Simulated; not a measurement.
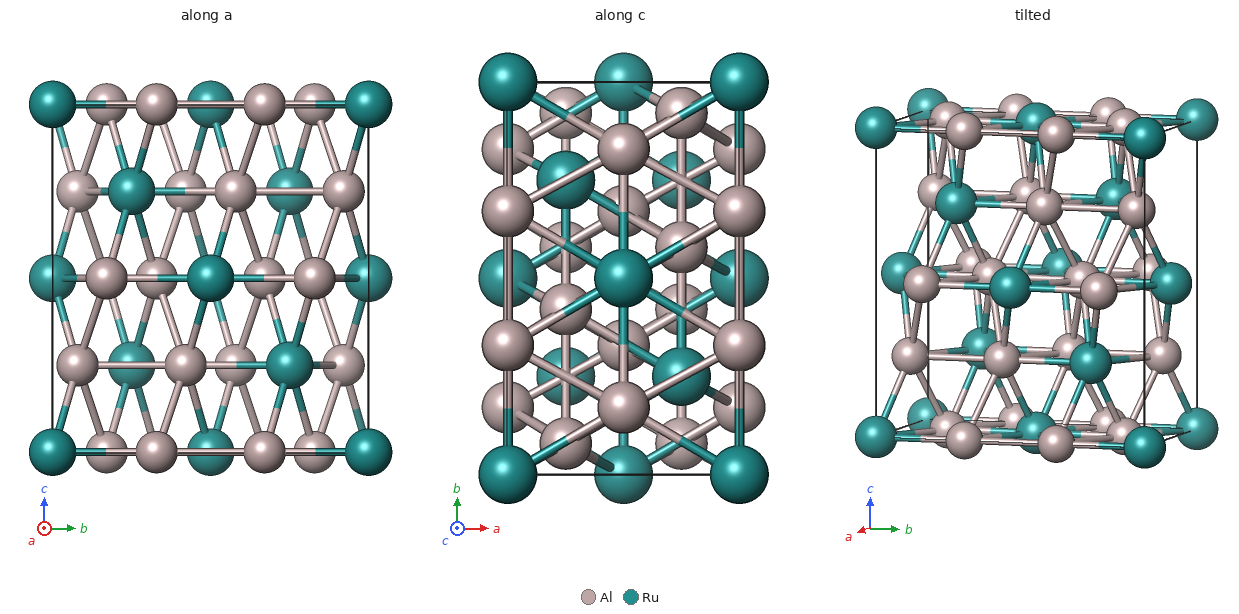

The crystal in a ball-and-stick representation, seen along the a axis, along the c axis and slightly off an axis. The outline marks the conventional unit cell.

Treated as bonds: Al–Al up to 2.91 Å, Al–Ru up to 2.88 Å (cut-off distances).

**Find the formula by counting the atoms in the cell.**

Al2Ru. The cell holds 16 Al, 8 Ru, counting shared atoms by their share.

**Identify the Bravais lattice.**

Face-centred orthorhombic.

**What are the neighbours of Al?**

Five Al and five Ru. Not all metal-metal contacts are counted.

The structure was taken from a structure listed in the Materials Project. The geometry was optimised with DFT r2SCAN, scalar-relativistic, plane waves, PAW.

The r2SCAN cell relaxation behind this (6 atoms in its input) took 5 min (wall time) on 2 threads of Intel Xeon 6975P-C (Granite Rapids), with a peak memory of 1.6 GiB. The host was shared, and the program was a development build.
